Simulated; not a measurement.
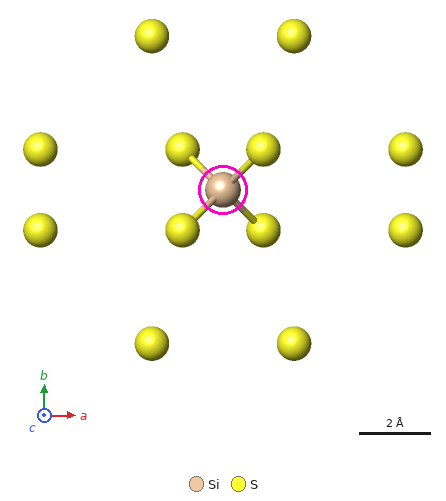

Perfect SiS$_{2}$. The picture is a ball-and-stick view of the atoms within 6.0 Å of one point, in a slice 5.0 Å thick across the line of sight, seen along the c axis.

All numbers below come from an electronic-structure code, DFT PBE, scalar-relativistic, plane waves, PAW. (plane-wave cutoff 420 eV; k-point mesh 2 × 2 × 2; occupations gaussian; smearing width 0.01 eV; collinear spin) The cell is small and the k-mesh coarse, so the numbers are rough. The axes drawn are those of the host's conventional cell.

A silicon atom is replaced by nickel at the ringed place, in charge state 0. The supercell has 48 sites, and the atoms are relaxed at the host's cell.

### How do the neighbours respond?

In the host the Si atom has 4 S at 2.15 Å; the Ni atom ends with 4 S at 2.14 Å. Of the host's atoms, a silicon atom moves furthest from its site, by 0.17 Å. The cell ends without a net magnetic moment. Relaxing the atoms from the host's sites lowers the energy by 0.29 eV. At a tolerance of 0.02 Å the relaxed supercell has space group F222.

The relaxed defect, seen from the same direction:

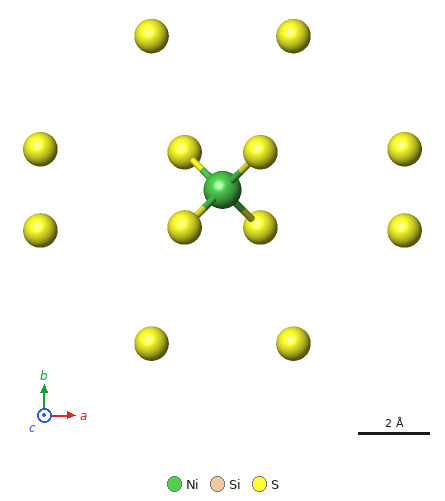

Wall times with 48 atoms in the input, where recorded: PBE single point, 35 s; PBE relaxation, 9.6 min. They ran on 4 threads of Arm Neoverse V1. Launch command: `dft run input.yaml --threads 4 --pin off --max-ram 6144MiB --backend cpu --events-out ev --progress --plain --runs-dir out`. Each time covers all that its run computed. The machines were shared, and the program was a development build.
